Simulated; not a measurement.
System: Cu (space group P6_3/mmc).

Calculation: plane-wave DFT, no spin polarisation; energies at scaled volumes of the given cell, shape and fractions fixed, counted from the fit's minimum, third-order Birch-Murnaghan fit. All runs: no spin polarisation.

- occupations: Fermi–Dirac
- smearing width: 0.05 eV
- potentials: built-in PAW

Settings that differ: r2SCAN: density cutoff 2000 eV, wave cutoff 500 eV, k mesh 12×12×7; PBEsol: density cutoff 1680 eV, wave cutoff 420 eV, k mesh 12×12×7; HSE06: density cutoff 1680 eV, wave cutoff 420 eV, k mesh 8×8×4; LDA: density cutoff 1680 eV, wave cutoff 420 eV, k mesh 12×12×7.

Describe the result: the pressure against volume, with one curve for each functional. The cases: r2SCAN; PBEsol; HSE06; LDA.

The fitted equilibrium volumes, smallest first, are LDA 10.907, PBEsol 11.336, r2SCAN 11.463, HSE06 12.068 Å³/atom. The fitted bulk moduli, smallest first, are HSE06 124.9, r2SCAN 161.1, PBEsol 166.0, LDA 186.7 GPa. For r2SCAN, the pressure falls from 12.17 GPa at volume 10.75 Å³/atom to −7.81 GPa at 12.12 Å³/atom, and changes sign near 11.46 Å³/atom. For PBEsol, the pressure falls from 10.06 GPa at volume 10.75 Å³/atom to −9.42 GPa at 12.12 Å³/atom, and changes sign near 11.34 Å³/atom.

r2SCAN:
```json
{"volume (Å³/atom)": "10.75", "pressure (GPa)": "12.17"}
{"volume (Å³/atom)": "10.98", "pressure (GPa)": "7.76"}
{"volume (Å³/atom)": "11.21", "pressure (GPa)": "3.85"}
{"volume (Å³/atom)": "11.44", "pressure (GPa)": "0.38"}
{"volume (Å³/atom)": "11.66", "pressure (GPa)": "-2.69"}
{"volume (Å³/atom)": "11.89", "pressure (GPa)": "-5.41"}
{"volume (Å³/atom)": "12.12", "pressure (GPa)": "-7.81"}
```

PBEsol:
```json
{"volume (Å³/atom)": "10.75", "pressure (GPa)": "10.06"}
{"volume (Å³/atom)": "10.98", "pressure (GPa)": "5.76"}
{"volume (Å³/atom)": "11.21", "pressure (GPa)": "1.96"}
{"volume (Å³/atom)": "11.44", "pressure (GPa)": "-1.42"}
{"volume (Å³/atom)": "11.66", "pressure (GPa)": "-4.42"}
{"volume (Å³/atom)": "11.89", "pressure (GPa)": "-7.07"}
{"volume (Å³/atom)": "12.12", "pressure (GPa)": "-9.42"}
```

HSE06:
```json
{"volume (Å³/atom)": "10.75", "pressure (GPa)": "18.93"}
{"volume (Å³/atom)": "10.98", "pressure (GPa)": "14.73"}
{"volume (Å³/atom)": "11.21", "pressure (GPa)": "10.98"}
{"volume (Å³/atom)": "11.44", "pressure (GPa)": "7.61"}
{"volume (Å³/atom)": "11.66", "pressure (GPa)": "4.58"}
{"volume (Å³/atom)": "11.89", "pressure (GPa)": "1.86"}
{"volume (Å³/atom)": "12.12", "pressure (GPa)": "-0.57"}
```

LDA:
```json
{"volume (Å³/atom)": "10.75", "pressure (GPa)": "2.80"}
{"volume (Å³/atom)": "10.98", "pressure (GPa)": "-1.20"}
{"volume (Å³/atom)": "11.21", "pressure (GPa)": "-4.73"}
{"volume (Å³/atom)": "11.44", "pressure (GPa)": "-7.85"}
{"volume (Å³/atom)": "11.66", "pressure (GPa)": "-10.60"}
{"volume (Å³/atom)": "11.89", "pressure (GPa)": "-13.02"}
{"volume (Å³/atom)": "12.12", "pressure (GPa)": "-15.14"}
```

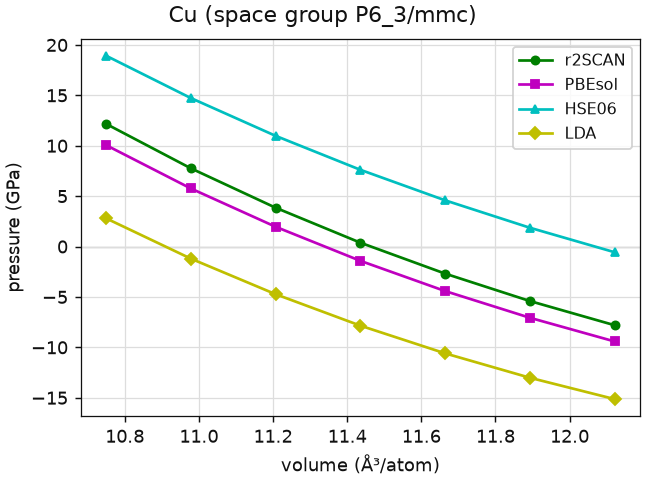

Note: coarse k mesh (HSE06); the atomic fractions, and in a volume scan the shape, are frozen while scaling, which makes layered, chain and framework solids too stiff.

Run times: 32 timed runs behind this (inputs of 2 atoms) needed 2.6 s to 2.4 min of wall time each (median 6.5 s), on 2 threads of AMD EPYC 7R13 (Zen 3) or Intel Xeon at 2.5 GHz (Skylake/Cascade Lake), plus one NVIDIA H100 GPU for 7 of the runs. Of these: PBEsol single point (7 runs), 2.6 to 3.4 s each on 2 threads; LDA single point (7 runs), 2.8 to 4 s each on 2 threads; HSE06 single point (7 runs), 16 to 32 s each on one NVIDIA H100 GPU, with 2 threads; PBEsol equation of state, 21 s on 2 threads; r2SCAN equation of state, 48 s on 2 threads; HSE06 equation of state, 2.4 min on 2 threads. This isn't a like-for-like benchmark. The hosts were shared, and the program was a development build.
